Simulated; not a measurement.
Structure data:

```xyz
4
Lattice="3.5779 0.0000 0.0000 0.0000 3.5779 0.0000 0.0000 0.0000 3.5779" Properties=species:S:1:pos:R:3 pbc="T T T"
Ni    1.7890    0.0000    1.7890
Ni    0.0000    1.7890    1.7890
Ni    1.7890    1.7890    0.0000
Ge    0.0000    0.0000    0.0000
```

Question: What would you see if this were drawn?

Answer: Chemical formula Ni3Ge. It belongs to space group Pm-3m (No. 221) and has a primitive cubic lattice. The structure is of the kind named Cu₃Au (L1₂) type. The cell has 4 atoms, namely 3 Ni, 1 Ge. Around each Ni lie eight Ni and four Ge in a cuboctahedral arrangement (2.53 Å to Ni, 2.53 Å to Ge). Around each Ge lie twelve Ni in a cuboctahedral arrangement at 2.53 Å. The bonds build a three-dimensional framework.

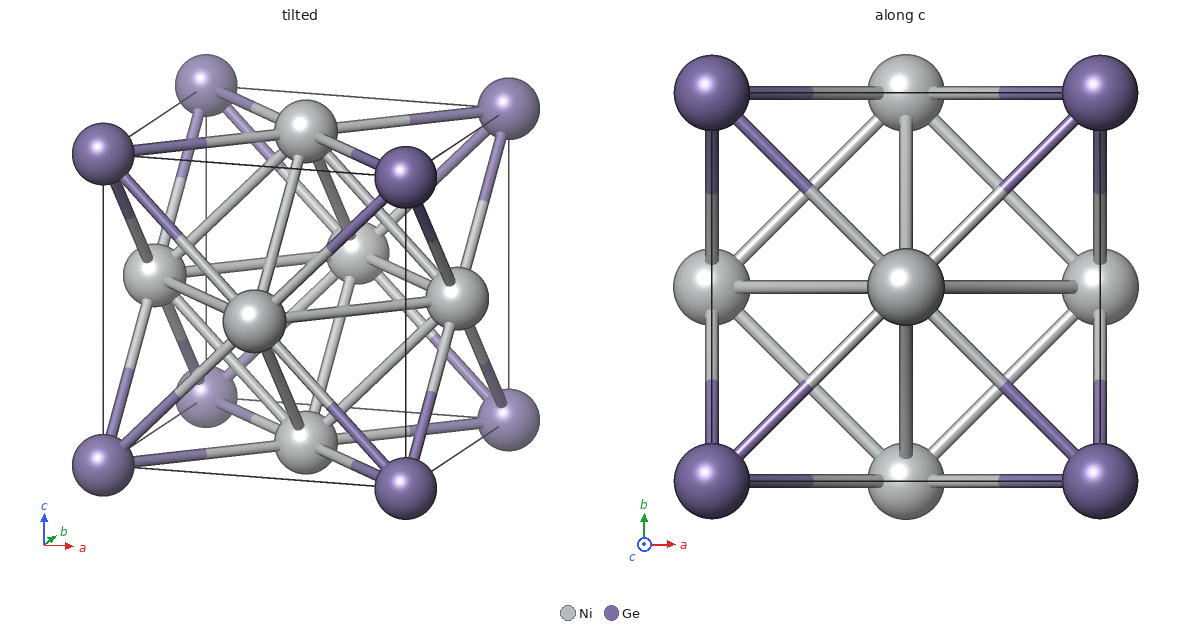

Ball-and-stick model, viewed slightly off an axis and along the c axis. The parallelepiped is the conventional unit cell.

The structure comes from a structure based on an entry of the Materials Project. Earlier steps of the study, as a rule a relaxation of our own, may have changed the cell and positions, so they can lie some per cent off the listed ones. A calculation with the program used it as input.

Time and hardware: a run of the PBE single point behind this (12 atoms in its input) took 18 s of wall time on 4 threads of Intel Xeon Gold 6455B (Sapphire Rapids), with a peak memory of 1.6 GiB. Command: `dft run input.yaml --threads 4 --pin off --max-ram 11264MiB --backend cpu --events-out ev --progress --plain --runs-dir out`. The host was shared, and the program was a development build.
